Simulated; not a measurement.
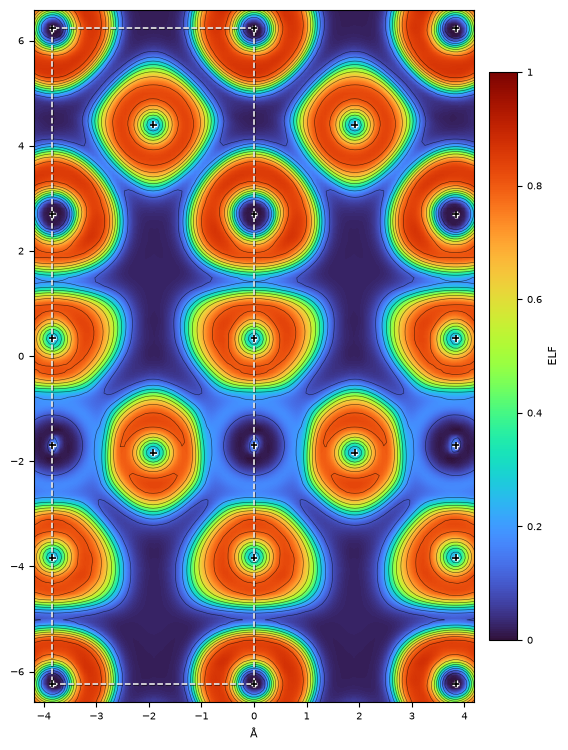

The ELF on a plane through atoms (crosses mark nuclei in the plane).

The calculation used DFT PBEsol, scalar-relativistic, plane waves, PAW.

Candidates:
A. SrLaGaO$_{4}$, a = 3.84 Å, b = 3.84 Å, c = 12.47 Å, α = 90.00°, β = 90.00°, γ = 90.00°. Space group I4mm; a cell that goes back to a database of computed crystals (as listed there, or changed since), not necessarily the ambient phase.
B. Al$_{3}$InAs$_{4}$, a = 8.17 Å, b = 8.17 Å, c = 8.16 Å, α = 60.00°, β = 60.00°, γ = 60.02°. Space group Amm2; a generated structure, not necessarily the stable one.

Question: Which candidate gave the map?

Answer: Candidate A: SrLaGaO$_{4}$ on the (010) plane of the conventional cell, which holds Sr, La, Ga and O. Ga–O (1.93 Å): the ELF peaks at about 0.80 in the valence shell of O, 0.6 Å from its nucleus, and is about 0.30 at the midpoint. La–O (2.36 Å): the ELF is about 0.25 at the midpoint (a closed-shell, largely ionic contact).

Run times: of two timed runs behind this (inputs of 7 to 16 atoms), the shorter needed 26 s of wall time and the longer 2.2 min, on 4 threads of Arm Neoverse V1. Among them: PBEsol cell relaxation, 2.2 min. The hosts were shared with other jobs. The program was a development build.
